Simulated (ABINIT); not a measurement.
## Run report: MoPt, optical-spectrum calculation (part 2 of 2)

The same run, continued: MoPt (2 atoms in the cell); Kohn-Sham DFT of a periodic cell, LDA, PseudoDojo NC SR LDA v0.4.1 standard, no spin polarisation (ABINIT 10.8.3); cutoff 952.4 eV, 18×18×10 k-mesh, cold smearing of 0.136 eV. The structure derives from a Materials Project entry.

Geometry of the input (Å; fractional positions):
```
2.8215  0.0000  0.0000
-1.4107  2.4435  0.0000
0.0000  0.0000  4.5271
Pt 0.3333  0.6667  0.5000
Mo 0.6667  0.3333  0.0000
```

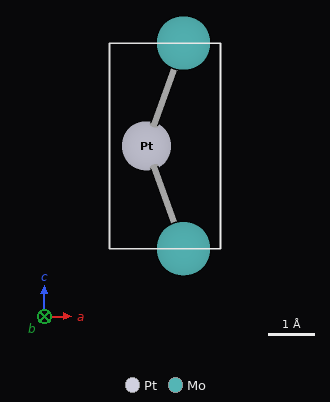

Figure 1. The structure (ball-and-stick view of the cell of the calculation, along the b axis).

The program's output, continued
```
--- !ResultsGS
iteration_state: {dtset: 1, }
comment   : Summary of ground state results
lattice_vectors:
- [  5.3318145,   0.0000000,   0.0000000, ]
- [ -2.6659073,   4.6174868,   0.0000000, ]
- [  0.0000000,   0.0000000,   8.5549565, ]
lattice_lengths: [   5.33181,    5.33181,    8.55496, ]
lattice_angles: [ 90.000,  90.000, 120.000, ] # degrees, (23, 13, 12)
lattice_volume:   2.1061946E+02
convergence: {deltae: -1.393E-12, res2:  4.528E-13, residm:  1.068E-04, diffor: null, }
etotal    :  -2.01067902E+02
entropy   :   0.00000000E+00
fermie    :   6.01903627E-01
cartesian_stress_tensor: # hartree/bohr^3
- [  6.11245244E-04,   0.00000000E+00,   0.00000000E+00, ]
- [  0.00000000E+00,   6.11245245E-04,   0.00000000E+00, ]
- [  0.00000000E+00,   0.00000000E+00,   5.86334760E-04, ]
pressure_GPa:  -1.7739E+01
xred      :
- [  3.3333E-01,   6.6667E-01,   5.0000E-01, Pt]
- [  6.6667E-01,   3.3333E-01,   0.0000E+00, Mo]
cartesian_forces: # hartree/bohr
- [  4.04011838E-28,   2.33256343E-28,  -0.00000000E+00, ]
- [ -4.04011838E-28,  -2.33256343E-28,  -0.00000000E+00, ]
force_length_stats: {min:   4.66512687E-28, max:   4.66512687E-28, mean:   4.66512687E-28, }
...

 Integrated electronic density in atomic spheres:
 ------------------------------------------------
 Atom  Sphere_radius  Integrated_density
    1        2.00000         14.42933766
    2        2.00000         10.45783121
================================================================================

 ----iterations are completed or convergence reached----

 Mean square residual over all n,k,spin=   11.608E-08; max=  10.678E-05
 reduced coordinates (array xred) for    2 atoms
       0.333333333333      0.666666666667      0.500000000000
       0.666666666667      0.333333333333      0.000000000000
 rms dE/dt=  1.7588E-27; max dE/dt=  0.0000E+00; dE/dt below (all hartree)
    1      -0.000000000000      0.000000000000      0.000000000000
    2       0.000000000000      0.000000000000      0.000000000000

 cartesian coordinates (angstrom) at end:
    1      0.00000000000000     1.62897919333333     2.26354400000000
    2      1.41073736370000     0.81448959666667     0.00000000000000

 cartesian forces (hartree/bohr) at end:
    1      0.00000000000000     0.00000000000000    -0.00000000000000
    2     -0.00000000000000    -0.00000000000000    -0.00000000000000
 frms,max,avg= 2.6934123E-28 4.0401184E-28   0.000E+00  0.000E+00  0.000E+00 h/b

 cartesian forces (eV/Angstrom) at end:
    1      0.00000000000000     0.00000000000000    -0.00000000000000
    2     -0.00000000000000    -0.00000000000000    -0.00000000000000
 frms,max,avg= 1.3850083E-26 2.0775124E-26   0.000E+00  0.000E+00  0.000E+00 e/A
 length scales=  1.889726125908  1.889726125908  1.889726125908 bohr
              =  1.000000000000  1.000000000000  1.000000000000 angstroms
 Fermi (or HOMO) energy (hartree) =   0.60190   Average Vxc (hartree)=  -0.52365
 Eigenvalues (hartree) for nkpt= 185  k points:
 kpt#   1, nband= 20, wtk=  0.00062, kpt=  0.0000  0.0000  0.0500 (reduced coord)
  -3.04465   -1.64029   -1.36011   -1.34742   -1.34742   -0.69325   -0.66653   -0.66653
   0.26163    0.36932    0.46281    0.46281    0.51104    0.51426    0.51426    0.57779
   0.57779    0.61008    0.67873    0.67873
      occupation numbers for kpt#   1
   2.00000    2.00000    2.00000    2.00000    2.00000    2.00000    2.00000    2.00000
   2.00000    2.00000    2.00000    2.00000    2.00000    2.00000    2.00000    2.00000
   2.00000    0.00478    0.00000    0.00000
 prteigrs : prtvol=0 or 1, do not print more k-points.

--- !EnergyTerms
iteration_state     : {dtset: 1, }
comment             : Components of total free energy in Hartree
kinetic             :  5.93533616876013E+01
hartree             :  2.97139327645512E+01
xc                  : -3.38857743592752E+01
Ewald energy        : -1.57525655837339E+02
psp_core            :  6.44281437751573E+00
local_psp           : -1.21623150150833E+02
non_local_psp       :  1.64565543251640E+01
internal            : -2.01067917192615E+02
'-kT*entropy'       :  1.49666378060637E-05
total_energy        : -2.01067902225977E+02
total_energy_eV     : -5.47133634914022E+03
band_energy         : -1.40897046935552E+01
...

 Cartesian components of stress tensor (hartree/bohr^3)
  sigma(1 1)=  6.11245244E-04  sigma(3 2)=  0.00000000E+00
  sigma(2 2)=  6.11245245E-04  sigma(3 1)=  0.00000000E+00
  sigma(3 3)=  5.86334760E-04  sigma(2 1)=  0.00000000E+00

-Cartesian components of stress tensor (GPa)         [Pressure= -1.7739E+01 GPa]
- sigma(1 1)=  1.79834559E+01  sigma(3 2)=  0.00000000E+00
- sigma(2 2)=  1.79834560E+01  sigma(3 1)=  0.00000000E+00
- sigma(3 3)=  1.72505642E+01  sigma(2 1)=  0.00000000E+00

================================================================================
== DATASET  2 ==================================================================

--- !DatasetInfo
iteration_state: {dtset: 2, }
dimensions: {natom: 2, nkpt: 185, mband: 26, nsppol: 1, nspinor: 1, nspden: 1, mpw: 2109, }
cutoff_energies: {ecut:  35.0, pawecutdg:  -1.0, }
electrons: {nelect:   3.20000000E+01, charge:   0.00000000E+00, occopt:   4.00000000E+00, tsmear:   4.99791000E-03, }
meta: {optdriver: 0, ionmov: 0, optcell: 0, iscf: -3, paral_kgb: 0, }
...

 mkfilename : getden/=0, take file _DEN from output of DATASET   1.

 Exchange-correlation functional for the present dataset will be:
  LDA: Perdew-Wang 92 LSD fit to Ceperley-Alder data - ixc=7
  J.P.Perdew and Y.Wang, PRB 45, 13244 (1992)

 Real(R)+Recip(G) space primitive vectors, cartesian coordinates (Bohr,Bohr^-1):
 R(1)=  5.3318145  0.0000000  0.0000000  G(1)=  0.1875534  0.1082840  0.0000000
 R(2)= -2.6659073  4.6174868  0.0000000  G(2)=  0.0000000  0.2165680  0.0000000
 R(3)=  0.0000000  0.0000000  8.5549565  G(3)=  0.0000000  0.0000000  0.1168913
 Unit cell volume ucvol=  2.1061946E+02 bohr^3
 Angles (23,13,12)=  9.00000000E+01  9.00000000E+01  1.20000000E+02 degrees

 getcut: wavevector=  0.0000  0.0000  0.0000  ngfft=  30  30  48
         ecut(hartree)=     35.000   => boxcut(ratio)=   2.10680
--------------------------------------------------------------------------------

================================================================================

--- !BeginCycle
iteration_state: {dtset: 2, }
solver: {iscf: -3, nstep: 120, nline: 4, wfoptalg: 0, }
tolerances: {tolwfr: 1.00E-12, }
...

     iter   Etot(hartree)      deltaE(h)  residm     vres2
 Non-SCF case, kpt    1 (  0.00000  0.00000  0.05000), residuals and eigenvalues=
  3.31E-13  8.49E-13  2.66E-13  2.66E-13  2.92E-13  2.62E-13  3.70E-13  2.39E-13
  9.86E-13  1.67E-13  5.55E-13  5.24E-13  1.60E-13  2.02E-13  1.35E-13  3.08E-13
  1.77E-13  1.60E-13  3.54E-13  2.84E-13  8.04E-13  3.01E-13  8.01E-12  1.42E-10
  5.05E-06  9.92E-05
 -3.0446E+00 -1.6403E+00 -1.3601E+00 -1.3474E+00 -1.3474E+00 -6.9325E-01
 -6.6653E-01 -6.6653E-01  2.6163E-01  3.6932E-01  4.6281E-01  4.6281E-01
  5.1104E-01  5.1426E-01  5.1426E-01  5.7779E-01  5.7779E-01  6.1008E-01
  6.7873E-01  6.7873E-01  9.1059E-01  1.0989E+00  1.1807E+00  1.2120E+00
  1.3319E+00  1.3320E+00
 prteigrs : prtvol=0 or 1, do not print more k-points.

--- !ResultsGS
iteration_state: {dtset: 2, }
comment   : Summary of ground state results
lattice_vectors:
- [  5.3318145,   0.0000000,   0.0000000, ]
- [ -2.6659073,   4.6174868,   0.0000000, ]
- [  0.0000000,   0.0000000,   8.5549565, ]
lattice_lengths: [   5.33181,    5.33181,    8.55496, ]
lattice_angles: [ 90.000,  90.000, 120.000, ] # degrees, (23, 13, 12)
lattice_volume:   2.1061946E+02
convergence: {deltae:  0.000E+00, res2:  0.000E+00, residm:  1.000E-12, diffor:  0.000E+00, }
etotal    :  -2.01067902E+02
entropy   :   0.00000000E+00
fermie    :   6.01903628E-01
cartesian_stress_tensor: null
pressure_GPa: null
xred      :
- [  3.3333E-01,   6.6667E-01,   5.0000E-01, Pt]
- [  6.6667E-01,   3.3333E-01,   0.0000E+00, Mo]
cartesian_forces: null
force_length_stats: {min: null, max: null, mean: null, }
...

 Integrated electronic density in atomic spheres:
 ------------------------------------------------
 Atom  Sphere_radius  Integrated_density
    1        2.00000         14.42933774
    2        2.00000         10.45783112
================================================================================

 ----iterations are completed or convergence reached----

 Mean square residual over all n,k,spin=   48.065E-14; max=  99.997E-14
 reduced coordinates (array xred) for    2 atoms
       0.333333333333      0.666666666667      0.500000000000
       0.666666666667      0.333333333333      0.000000000000

 cartesian coordinates (angstrom) at end:
    1      0.00000000000000     1.62897919333333     2.26354400000000
    2      1.41073736370000     0.81448959666667     0.00000000000000
 length scales=  1.889726125908  1.889726125908  1.889726125908 bohr
              =  1.000000000000  1.000000000000  1.000000000000 angstroms
 Eigenvalues (hartree) for nkpt= 185  k points:
 kpt#   1, nband= 26, wtk=  0.00062, kpt=  0.0000  0.0000  0.0500 (reduced coord)
  -3.04465   -1.64029   -1.36011   -1.34742   -1.34742   -0.69325   -0.66653   -0.66653
   0.26163    0.36932    0.46281    0.46281    0.51104    0.51426    0.51426    0.57779
   0.57779    0.61008    0.67873    0.67873    0.91059    1.09891    1.18075    1.21203
   1.33188    1.33196
      occupation numbers for kpt#   1
   2.00000    2.00000    2.00000    2.00000    2.00000    2.00000    2.00000    2.00000
   2.00000    2.00000    2.00000    2.00000    2.00000    2.00000    2.00000    2.00000
   2.00000    0.00478    0.00000    0.00000    0.00000    0.00000    0.00000    0.00000
   0.00000    0.00000
 prteigrs : prtvol=0 or 1, do not print more k-points.

--- !EnergyTerms
iteration_state     : {dtset: 2, }
comment             : Components of total free energy in Hartree
kinetic             :  5.93533616382351E+01
hartree             :  2.97139327645513E+01
xc                  : -3.38857743592752E+01
Ewald energy        : -1.57525655837339E+02
psp_core            :  6.44281437751573E+00
local_psp           : -1.21623150150833E+02
non_local_psp       :  1.64565543604580E+01
internal            : -2.01067917206687E+02
'-kT*entropy'       :  1.49665950566087E-05
total_energy        : -2.01067902240092E+02
...

--- !EnergyTermsDC
iteration_state     : {dtset: 2, }
comment             : '"Double-counting" decomposition of free energy'
band_energy         : -1.40897047299859E+01
Ewald energy        : -1.57525655837339E+02
psp_core            :  6.44281437751573E+00
xc_dc               : -3.58953710027639E+01
internal            : -2.01067917192573E+02
'-kT*entropy'       :  1.49665950566087E-05
total_energy_dc     : -2.01067902225978E+02
...

================================================================================
== DATASET  3 ==================================================================

--- !DatasetInfo
iteration_state: {dtset: 3, }
dimensions: {natom: 2, nkpt: 185, mband: 22, nsppol: 1, nspinor: 1, nspden: 1, mpw: 2109, }
cutoff_energies: {ecut:  35.0, pawecutdg:  -1.0, }
electrons: {nelect:   3.20000000E+01, charge:   0.00000000E+00, occopt:   4.00000000E+00, tsmear:   4.99791000E-03, }
meta: {optdriver: 8, wfk_task: 7, }
...

 mkfilename : getwfk/=0, take file _WFK from output of DATASET   2.

 Exchange-correlation functional for the present dataset will be:
  LDA: Perdew-Wang 92 LSD fit to Ceperley-Alder data - ixc=7
  J.P.Perdew and Y.Wang, PRB 45, 13244 (1992)

--------------------------------------------------------------------------------

 Computation of velocity matrix elements (DDK)

 Parameters extracted from the Abinit header:
    ecut:     35.0
    nkpt:    3240
    mband:   26
    nsppol:  1
    nspinor: 1
    useylm:  0
    inclvkb: 2
    bmin: 1, bmax: 26
    Computing diagonal and off-diagonal matrix elements
    Between band index bmin: 1, bmax: 26

== END DATASET(S) ==============================================================
================================================================================

 -outvars: echo values of variables after computation  --------
            acell      1.8897261259E+00  1.8897261259E+00  1.8897261259E+00 Bohr
           etotal1    -2.0106790223E+02
           etotal2    -2.0106790223E+02
           etotal3     0.0000000000E+00
            fcart1     4.0401183802E-28  2.3325634344E-28 -0.0000000000E+00
                      -4.0401183802E-28 -2.3325634344E-28 -0.0000000000E+00
            fcart3     0.0000000000E+00  0.0000000000E+00  0.0000000000E+00
                       0.0000000000E+00  0.0000000000E+00  0.0000000000E+00
            rprim      2.8214747274E+00  0.0000000000E+00  0.0000000000E+00
                      -1.4107373637E+00  2.4434687900E+00  0.0000000000E+00
                       0.0000000000E+00  0.0000000000E+00  4.5270880000E+00
           strten1     6.1124524359E-04  6.1124524523E-04  5.8633475972E-04
                       0.0000000000E+00  0.0000000000E+00  0.0000000000E+00
           strten3     0.0000000000E+00  0.0000000000E+00  0.0000000000E+00
                       0.0000000000E+00  0.0000000000E+00  0.0000000000E+00
           xangst      1.4362713765E-16  1.6289791933E+00  2.2635440000E+00
                       1.4107373637E+00  8.1448959667E-01  0.0000000000E+00
             xred      3.3333333333E-01  6.6666666667E-01  5.0000000000E-01
                       6.6666666667E-01  3.3333333333E-01  0.0000000000E+00
 Calculation completed.
```

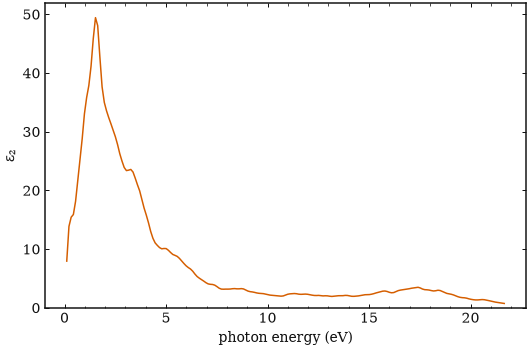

Figure 2. Imaginary part of the dielectric function (first component that the program prints). The highest peak, 49.4, lies at 1.52 eV.

Results in brief

```csv
quantity,value
outcome,converged
space group (tolerance 0.01 Å),P-6m2 (187)
electrons treated,32
free energy,−5471.3363 eV
Fermi energy of the self-consistent step,16.379 eV
pressure,−17.74 GPa
largest force (length of the vector),under 0.001 eV/Å
```

Remarks

Further notes kept with the run: Slow version without MPI-IO support. Processors send data to master. Points of doubt noted for this run: cutoff too low for stress; no intraband term. Spin–orbit coupling is left out, which matters for Pt. The cell is under a tension of 17.7 GPa at this level, so it is not at its volume of zero pressure.

Hardware used: 4 MPI ranks of Intel Xeon at 2.5 GHz (Skylake/Cascade Lake). The host was shared with other jobs.
